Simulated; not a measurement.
# Cu₂O: single-point calculation

Cu₂O (6 atoms in the cell), computed with DFT HSE06, scalar-relativistic, plane waves, PAW, no spin polarisation (unnamed code).

The structure derives from a Materials Project entry. Figures and captions count atoms from 1; the log counts them from 0 in places.

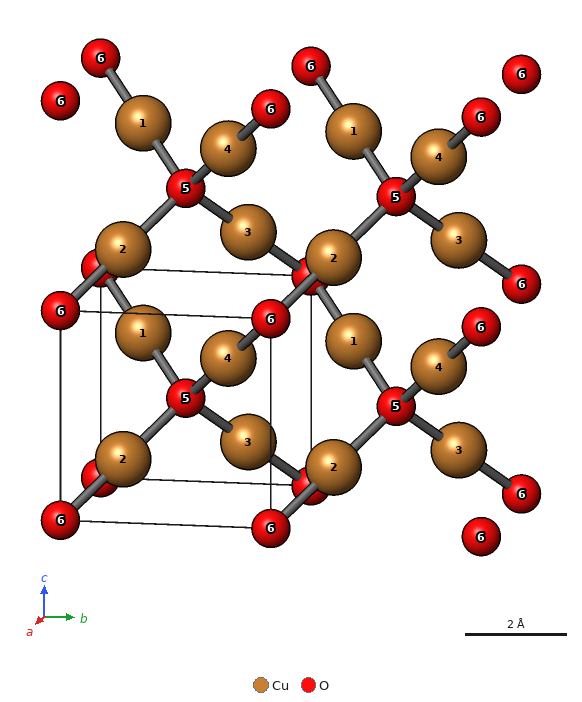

*The input geometry (ball-and-stick view of the cell of the calculation, repeated 1 × 2 × 2, seen slightly off an axis; atoms are numbered from 1 in the order of the input).*

Key numbers:

```tsv
quantity	value
outcome	converged
space group (tolerance 0.01 Å)	Pn-3m (224)
electrons treated	88
free energy	−27628.9998 eV
Fermi energy	11.137 eV
gap on the k-point mesh	2.03 eV
pressure	3.04 GPa
largest force (length of the vector)	under 0.001 eV/Å
hardware	8 threads of Intel Xeon (Sapphire Rapids), 32 GiB of memory available, shared host
wall time	8.3 s (CPU time 49 s)
peak memory	1.3 GiB
```

Remarks:

The program warns: the exchange loop's threshold is looser than advised for the stress; the SCF threshold is looser than advised for the printed stress.

Input file:
```yaml
crystal:
  lattice:
    - [4.24669932, 0.0, 0.0]
    - [0.0, 4.24669932, 0.0]
    - [0.0, 0.0, 4.24669932]
  atoms:
    - { symbol: Cu, position: [0.25, 0.25, 0.75] }
    - { symbol: Cu, position: [0.75, 0.25, 0.25] }
    - { symbol: Cu, position: [0.25, 0.75, 0.25] }
    - { symbol: Cu, position: [0.75, 0.75, 0.75] }
    - { symbol: O, position: [0.5, 0.5, 0.5] }
    - { symbol: O, position: [0.0, 0.0, 0.0] }
basis:
  ecutwfc: 420
kpoints:
  mp_grid: { grid: [4, 4, 4] }
hamiltonian:
  xc: hse06
scf:
  occupations: { method: gaussian, width: 0.1 }
output:
  forces: true
  stress: true
  eigenvalues: true
```

Command:
```bash
dft run input.yaml --threads 8 --pin off --max-ram 20480MiB --backend cpu --events-out ev --progress --plain --runs-dir out
```

Log:
```
Warning: output.stress: scf.convergence.dr2_threshold = 1e-7 eV (the SCF's general default) is looser than the 6e-10 eV advised for a printed stress (1e-10 eV for each atom of the cell: 6). What an SCF threshold leaves in a stress goes as its square root, and in the free energy as the threshold itself, and one threshold admits the most on a small cell: of the crystals measured, under no hybrid functional and no lock of the moments, on runs that ended without the residual-converged pass, on stresses that held no estimate of that error, the worst erred by over 100 MPa in a component at 1e-7 eV an atom and by under 5 at 1e-10. Set scf.convergence.dr2_threshold to 6e-10 eV or tighter. The threshold is an SCF's pass mark: one that does not reach it within its budget of iterations ends unconverged, or closes short of it on a stop that the run arms, and scf.convergence.dr2_threshold's page says what that costs each kind of run
Warning: output.stress: scf.exx.energy_threshold = 1e-6 eV is looser than the 6e-8 eV advised for a stress under a hybrid functional (1e-8 eV for each atom of the cell: 6). Every SCF of the exchange loop can meet its threshold on dr2 while the loop round them stops early: no threshold on dr2 bounds what that leaves in the stress. Set scf.exx.energy_threshold to 6e-8 eV or tighter. The threshold is the loop's pass mark: a loop that does not reach it within its budget of cycles ends unconverged, and scf.exx.energy_threshold's page has the law
Engine: dft, x86_64-unknown-linux-gnu
Pseudopotentials: kind: paw
Pseudopotential: Cu, paw, valence charge 19, recommended cutoff 420 eV (normal), Cu.paw
Pseudopotential: O, paw, valence charge 6, recommended cutoff 420 eV (normal), O.paw
Functional definition: HSE06
  parameter a = 0.25
  parameter omega = 0.11/bohr
  exchange = pbe_x - a*pbe_x_sr(omega) + a*exact_x_sr(omega)
  correlation = pbe_c
Crystal: 6 atoms, lattice volume = 76.587 Å³
Basis set: ecut = 420 eV, 1503 PW (Γ), exchange–correlation on 60×60×60 points (8 copies of the dense FFT grid, shifted against one another)
Bands: 53, of which v1, the nominal top of the filled ones, is band 44 counted from 1 (43 counted from 0)
Symmetry: 48 space group operations
Space group: Pn-3m (ITA 224), of the structure as read, at distance tolerance 4.2e-5 Å
k-points: 10 of 64
Non-local potential: Cu, projectors of the file, l = 0: 3, l = 1: 2, l = 2: 3, l = 3: 1
Non-local potential: O, projectors of the file, l = 0: 2, l = 1: 2, l = 2: 1
PAW form: soft (Blöchl's): semilocal exchange-correlation on the pseudo side does not see the compensation charge
PAW frozen core: Cu, regenerated for the run's functional, and the local potential with it (the file was generated under x = pbe(κ = 0.804, μ = 0.2195149727645171), c = pbe(β = 0.06672455060314922))
PAW frozen core: O, regenerated for the run's functional, and the local potential with it (the file was generated under x = pbe(κ = 0.804, μ = 0.2195149727645171), c = pbe(β = 0.06672455060314922))
PAW one-centre angular grid: Cu, 590 points (default); XC on 64 Gauss nodes
PAW one-centre angular grid: O, 110 points (default); XC on 96 Gauss nodes
Initial density: superposition of atomic densities (neutral atoms: chi_scale 0, normalization atom), corrected by the library's trained network
Initial wavefunctions: pseudopotential atomic-orbital guess
Functional: x = pbe(κ = 0.804, μ = 0.2195149727645171), c = pbe(β = 0.06672455060314922), warm-up for x = pbe(κ = 0.804, μ = 0.2195149727645171) + 0.25 (exact − pbe) at short range (hse, ω = 0.20786987370883472 Å⁻¹), c = pbe(β = 0.06672455060314922); HSE06 as pw.x's `hse` composes it (authors' and Libxc's form: `xc: wpbeh`)
SCF iter   1: F=—  HF=-27632.948959 eV  |F-HF|=—  |Δ(HF+E_count)|=         —  Δρ=1.82e-3  dr2=1.27e-3  ethr=1.77e-3  ⟨swp⟩=10.5  Hψ=2288  notcnv=0
preconditioner: auto → none  [insulator: Δε(μ)=0.557 eV  Ē_g=10.091 eV  σ=0.100 eV  W_gap=1.00  n_scr=26 (ndim 8)  ℏωp=31.8 eV  f_vac=0.020  D(μ)=0.00/eV (n_scr^D=0)]
SCF iter   2: F=—  HF=-27632.950112 eV  |F-HF|=—  |Δ(HF+E_count)|=   1.15e-3  Δρ=1.85e-3  dr2=1.49e-3  ethr=1.45e-6  ⟨swp⟩=4.1  Hψ=1692  notcnv=0
SCF iter   3: F=—  HF=-27632.949881 eV  |F-HF|=—  |Δ(HF+E_count)|=   2.31e-4  Δρ=7.44e-4  dr2=1.92e-4  ethr=1.45e-6  ⟨swp⟩=4.0  Hψ=1192  notcnv=0
SCF iter   4: F=—  HF=-27632.949973 eV  |F-HF|=—  |Δ(HF+E_count)|=   9.16e-5  Δρ=2.80e-4  dr2=4.21e-5  ethr=2.18e-7  ⟨swp⟩=3.0  Hψ=1152  notcnv=0
iter 5 solved again at ethr=6.90e-10 eV; its pass at ethr=4.79e-8 eV (dr2=6.07e-7 eV) is discarded
SCF iter   5: F=-27632.949996 eV  HF=-27632.949993 eV  |F-HF|=2.59e-6  |Δ(HF+E_count)|=   2.05e-5  Δρ=5.86e-5  dr2=5.73e-7  ethr=6.90e-10  ⟨swp⟩=4.0  Hψ=2298  notcnv=0
SCF 1 stopped early in 5 iterations: F = -27632.949996 eV  dr2 = 5.73e-7
  greatest PAW one-centre occupation: 1.000 electrons in one spin orbital (limit 2), on the Cu atom at site 3 (counted from 0), in its partial waves of l = 0
Initial density: handed on by an earlier stage of this run
Initial wavefunctions: those handed on with the density
Functional: x = pbe(κ = 0.804, μ = 0.2195149727645171) + 0.25 (exact − pbe) at short range (hse, ω = 0.20786987370883472 Å⁻¹), c = pbe(β = 0.06672455060314922); HSE06 as pw.x's `hse` composes it (authors' and Libxc's form: `xc: wpbeh`)
Exchange kernel: α = 0.2500, screened, ω = 0.2079 Å⁻¹, Wigner–Seitz truncation, v(0) = 1039.3742 eV·Å³, q-mesh 4×4×4, nearest image of the exchange supercell L = 16.99 Å, pair-density grid 24×24×24, without the augmentation charges, whose exchange is taken in its separable form by FFT convolution over the k-point mesh (sized by the pseudopotential files, 30×30×30 at the most), smooth part of the exact exchange by density-matrix convolution
Frozen-core exchange: fock
SCF iter   1: F=—  HF=-27629.281675 eV  |F-HF|=—  |Δ(HF+E_count)|=         —  Δρ=5.60e-2  dr2=1.66e0  ethr=6.51e-9  ⟨swp⟩=8.7  Hψ=3044  notcnv=0
preconditioner: auto → none  [insulator: Δε(μ)=1.998 eV  Ē_g=12.765 eV  σ=0.100 eV  W_gap=1.00  n_scr=26 (ndim 8)  ℏωp=31.8 eV  f_vac=0.020  D(μ)=0.00/eV (n_scr^D=0)]
SCF iter   2: F=—  HF=-27629.329741 eV  |F-HF|=—  |Δ(HF+E_count)|=   4.81e-2  Δρ=5.16e-2  dr2=1.29e0  ethr=6.51e-9  ⟨swp⟩=7.0  Hψ=2817  notcnv=0
SCF iter   3: F=—  HF=-27628.951889 eV  |F-HF|=—  |Δ(HF+E_count)|=   3.78e-1  Δρ=9.69e-3  dr2=5.89e-2  ethr=6.51e-9  ⟨swp⟩=6.3  Hψ=2748  notcnv=0
SCF iter   4: F=—  HF=-27629.007001 eV  |F-HF|=—  |Δ(HF+E_count)|=   5.51e-2  Δρ=7.93e-3  dr2=3.94e-2  ethr=6.51e-9  ⟨swp⟩=5.1  Hψ=2372  notcnv=0
SCF iter   5: F=—  HF=-27628.998490 eV  |F-HF|=—  |Δ(HF+E_count)|=   8.51e-3  Δρ=7.40e-4  dr2=5.01e-4  ethr=6.51e-9  ⟨swp⟩=5.0  Hψ=2289  notcnv=0
SCF iter   6: F=—  HF=-27628.999572 eV  |F-HF|=—  |Δ(HF+E_count)|=   1.08e-3  Δρ=9.58e-4  dr2=4.45e-4  ethr=6.51e-9  ⟨swp⟩=4.0  Hψ=1912  notcnv=0
SCF iter   7: F=-27628.999459 eV  HF=-27628.999464 eV  |F-HF|=5.26e-6  |Δ(HF+E_count)|=   1.08e-4  Δρ=1.72e-4  dr2=3.46e-5  ethr=6.51e-9  ⟨swp⟩=4.3  Hψ=1722  notcnv=0
SCF 2 stopped early in 7 iterations: F = -27628.999459 eV  dr2 = 3.46e-5
hybrid outer 1: dexx = +6.531e-2 eV, tail = 3.32e-4 eV
Exchange kernel: α = 0.2500, screened, ω = 0.2079 Å⁻¹, Wigner–Seitz truncation, v(0) = 1039.3742 eV·Å³, q-mesh 4×4×4, nearest image of the exchange supercell L = 16.99 Å, pair-density grid 24×24×24, without the augmentation charges, whose exchange is taken in its separable form by FFT convolution over the k-point mesh (sized by the pseudopotential files, 30×30×30 at the most), smooth part of the exact exchange by density-matrix convolution
Frozen-core exchange: fock
SCF iter   1: F=—  HF=-27628.999803 eV  |F-HF|=—  |Δ(HF+E_count)|=         —  Δρ=3.05e-4  dr2=5.40e-5  ethr=1.89e-6  ⟨swp⟩=4.0  Hψ=1149  notcnv=0
preconditioner: auto → none  [insulator: Δε(μ)=2.030 eV  Ē_g=12.413 eV  σ=0.100 eV  W_gap=1.00  n_scr=26 (ndim 8)  ℏωp=31.8 eV  f_vac=0.024  D(μ)=0.00/eV (n_scr^D=0)]
SCF iter   2: F=—  HF=-27628.999798 eV  |F-HF|=—  |Δ(HF+E_count)|=   5.07e-6  Δρ=2.99e-5  dr2=8.19e-7  ethr=4.91e-8  ⟨swp⟩=4.0  Hψ=1356  notcnv=0
SCF iter   3: F=—  HF=-27628.999801 eV  |F-HF|=—  |Δ(HF+E_count)|=   2.18e-6  Δρ=1.22e-5  dr2=5.63e-8  ethr=3.56e-10  ⟨swp⟩=4.0  Hψ=1734  notcnv=0
SCF iter   4: F=—  HF=-27628.999801 eV  |F-HF|=—  |Δ(HF+E_count)|=   4.46e-8  Δρ=9.41e-6  dr2=5.10e-8  ethr=5.35e-11  ⟨swp⟩=3.0  Hψ=1353  notcnv=0
SCF iter   5: F=-27628.999801 eV  HF=-27628.999801 eV  |F-HF|=1.67e-10  |Δ(HF+E_count)|=   1.05e-8  Δρ=6.82e-7  dr2=7.67e-9  ethr=4.75e-11  ⟨swp⟩=3.0  Hψ=1127  notcnv=0
SCF 3 converged in 5 iterations: F = -27628.999801 eV  dr2 = 7.67e-9
  Residual-converged pass: ⟨swp⟩=3.0  Hψ=1093  notcnv=0  max |occ|·‖R‖ = 2.4e-6 eV (tolerance 2.4e-6 eV)  dr2=7.65e-9  dr2_onsite=2.30e-10  max |Δocc| = 5.5e-55
  greatest PAW one-centre occupation: 1.000 electrons in one spin orbital (limit 2), on the Cu atom at site 2 (counted from 0), in its partial waves of l = 0
hybrid outer 2: dexx = +2.922e-6 eV, tail = 2.30e-7 eV, Δε = 7.87e-3 eV (about 3.06e-4 eV left of the loop's levels)
Exchange kernel: α = 0.2500, screened, ω = 0.2079 Å⁻¹, Wigner–Seitz truncation, v(0) = 1039.3742 eV·Å³, q-mesh 4×4×4, nearest image of the exchange supercell L = 16.99 Å, pair-density grid 24×24×24, without the augmentation charges, whose exchange is taken in its separable form by FFT convolution over the k-point mesh (sized by the pseudopotential files, 30×30×30 at the most), smooth part of the exact exchange by density-matrix convolution
Frozen-core exchange: fock
SCF iter   1: F=—  HF=-27628.999801 eV  |F-HF|=—  |Δ(HF+E_count)|=         —  Δρ=3.63e-6  dr2=3.89e-9  ethr=1.31e-9  ⟨swp⟩=4.7  Hψ=1145  notcnv=0
preconditioner: auto → none  [insulator: Δε(μ)=2.031 eV  Ē_g=12.414 eV  σ=0.100 eV  W_gap=1.00  n_scr=26 (ndim 8)  ℏωp=31.8 eV  f_vac=0.024  D(μ)=0.00/eV (n_scr^D=0)]
SCF iter   2: F=-27628.999801 eV  HF=-27628.999801 eV  |F-HF|=5.46e-11  |Δ(HF+E_count)|=  2.51e-10  Δρ=7.13e-7  dr2=8.48e-10  ethr=3.81e-12 (applied; sched 3.49e-12)  ⟨swp⟩=4.0  Hψ=1557  notcnv=0
SCF 4 converged in 2 iterations: F = -27628.999801 eV  dr2 = 8.48e-10
  Residual-converged pass: ⟨swp⟩=2.0  Hψ=776  notcnv=0  max |occ|·‖R‖ = 2.4e-6 eV (tolerance 2.4e-6 eV)  dr2=8.48e-10  dr2_onsite=5.42e-11  max |Δocc| = 5.5e-59
```

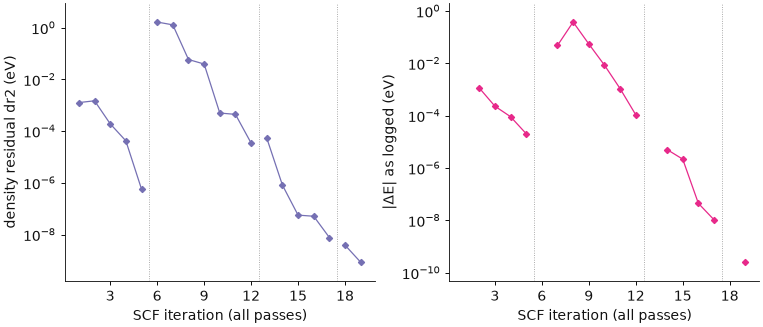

*Convergence of the self-consistent field: density residual dr2 and size of the energy change against the SCF iteration. The run starts with a semilocal functional; after that each stretch between dotted lines is one SCF of the hybrid functional between two exact rebuilds of the exchange operator by the outer loop. Early passes are stopped at a loose threshold.*

The passes take 5, 7, 5 and 2 iterations.

```
hybrid outer 3: dexx = +4.129e-9 eV, tail = 1.86e-9 eV, Δε = 1.43e-4 eV (about 2.44e-5 eV left of the loop's levels), ΔF = 1.45e-18 eV/Å (tail 5.86e-19)
hybrid SCF converged: 3 outer / 14 inner (+5 warm-up), last move |dexx| = 4.13e-9 eV, tail = 1.86e-9 eV
Stability not checked: this state was not tested for a lower state beside it, because the functional holds exact exchange (a hybrid, or Hartree-Fock), whose exchange loop this test does not read (fock_operator; see scf.lower_state_search)
Free energy (F): -27628.999801 eV
Frozen-core exchange: fock
Harris-Foulkes:  -27628.999801 eV  (|F-HF|=5.46e-11)
Internal energy: -27628.999801 eV  (E = F + TS)
E sigma→0 (E₀):  -27628.999801 eV
Fermi energy:    11.136527 eV
--- Per-component energies (eV) ---
  E_band       = -2070.598501
  E_kinetic    = 1551.093497
  E_local      = -19774.221896  (includes V_loc(G=0)·N_el)
  E_nonlocal   = 1713.185808
  E_hartree    = 8678.346190
  E_xc         = -399.004162
  E_vxc        = -508.355597  (∫ρ·V_xc dr)
  E_exx        = -475.056565  (= α·E_x^exact, valence–valence)
  E_paw        = -6633.767235  (= ΣΔE_a)
  E_vpaw       = -1458.885417  (= ΣTr[D̂ρ^β])
  E_aug_tail   = 0.005960  (compensation charges beyond the density's cutoff)
  E_ewald      = -12288.627013
  E_core_change = -0.954383  (= ΣΔE_core)
  E_smearing   = -0.000000  (= −TS)
  E_closure    = -0.000001  (closes the sum)
  Σ components = -27628.999801   (vs F -27628.999801, Δ=-3.64e-12)
--- Forces (eV/Å), atoms counted from 1 ---
  atom   1  Cu     0.00000000    -0.00000000     0.00000000
  atom   2  Cu     0.00000000    -0.00000000     0.00000000
  atom   3  Cu     0.00000000    -0.00000000     0.00000000
  atom   4  Cu     0.00000000    -0.00000000     0.00000000
  atom   5  O     -0.00000000    -0.00000000    -0.00000000
  atom   6  O      0.00000000     0.00000000     0.00000000
  max |Σ_I F_I| component: 1.16e-18 eV/Å
--- Stress (GPa, compression-positive) ---
        3.041782       0.000000       0.000000
        0.000000       3.041782       0.000000
        0.000000       0.000000       3.041782
  P = ⅓ Tr σ = 3.0418 GPa (30.418 kbar)
--- Band table (eV; the first three rows and the last of 10) ---
  k-point 0: bands = ["-107.1100", "-107.1083", "-107.1083", "-107.1083", "-63.0661", "-63.0508", "-63.0508", "-63.0508", "-62.8755", "-62.8755", "-62.8666", "-62.8666", "-62.8666", "-62.8616", "-62.8616", "-62.8616", "-11.7274", "-10.9146", "2.3150", "2.3150", "2.3150", "5.0129", "5.1032", "5.1032", "5.1032", "6.2477", "6.2477", "6.5660", "6.5660", "6.5660", "7.2835", "7.2835", "7.5120", "7.5120", "7.5120", "7.5167", "7.5167", "7.5167", "7.8323", "7.8323", "7.8323", "10.1182", "10.1182", "10.1182", "12.1495", "12.5725", "12.5725", "20.2510", "20.2510", "20.2510", "21.2637", "21.2637", "21.2637"]
  k-point 1: bands = ["-107.1098", "-107.1085", "-107.1082", "-107.1082", "-63.0638", "-63.0530", "-63.0507", "-63.0507", "-62.8742", "-62.8735", "-62.8679", "-62.8660", "-62.8660", "-62.8637", "-62.8621", "-62.8621", "-11.6073", "-11.0321", "2.5279", "2.5699", "2.5699", "4.1379", "4.4349", "4.4349", "5.6072", "6.3808", "6.5971", "6.6417", "6.9100", "6.9100", "7.2813", "7.3265", "7.3303", "7.4074", "7.4792", "7.4792", "7.6097", "7.7582", "7.7582", "7.9101", "7.9101", "8.6208", "9.9841", "9.9841", "12.7208", "13.5035", "14.0574", "18.7407", "19.4136", "19.8931", "19.8931", "20.2188", "20.2188"]
  k-point 2: bands = ["-107.1092", "-107.1092", "-107.1082", "-107.1082", "-63.0583", "-63.0583", "-63.0506", "-63.0506", "-62.8711", "-62.8711", "-62.8686", "-62.8686", "-62.8653", "-62.8653", "-62.8629", "-62.8629", "-11.3184", "-11.3184", "3.0530", "3.0530", "3.1604", "3.1604", "3.6868", "3.6868", "6.3825", "6.3825", "6.7780", "6.7780", "7.0606", "7.0606", "7.2037", "7.2037", "7.3382", "7.3382", "7.4084", "7.4084", "7.4477", "7.4477", "7.6955", "7.6955", "8.3634", "8.3634", "9.7898", "9.7898", "13.9567", "13.9567", "15.7502", "15.7502", "19.4230", "19.4230", "19.7040", "19.7040", "21.2597"]
  k-point 9: bands = ["-107.1086", "-107.1086", "-107.1086", "-107.1086", "-63.0656", "-63.0506", "-63.0506", "-63.0506", "-62.8747", "-62.8747", "-62.8747", "-62.8623", "-62.8623", "-62.8622", "-62.8622", "-62.8622", "-11.5376", "-10.9989", "2.4719", "2.4719", "2.4719", "4.1654", "4.1654", "4.1654", "6.2979", "6.2979", "6.2979", "6.7258", "6.7258", "7.0195", "7.0195", "7.0195", "7.4851", "7.4851", "7.4851", "7.5399", "7.5399", "7.5399", "7.7759", "7.7759", "9.1946", "9.3382", "9.3382", "9.3382", "13.9238", "13.9238", "13.9238", "16.9434", "16.9434", "16.9434", "18.8288", "20.1662", "26.1410"]
```

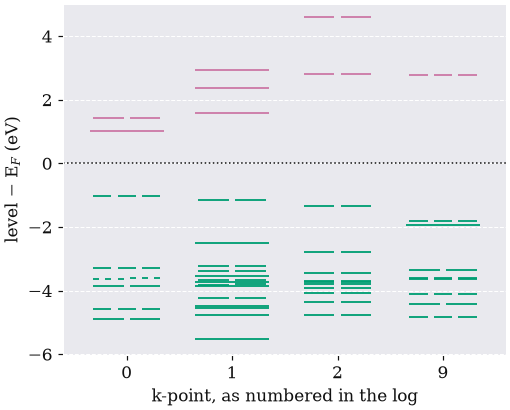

*Kohn–Sham levels near the Fermi level (dotted) at the few k-points that the log prints; levels within 0.02 eV of each other stand side by side.*

Among these points the highest filled and lowest empty levels are 2.03 eV apart, which is the gap on the mesh.
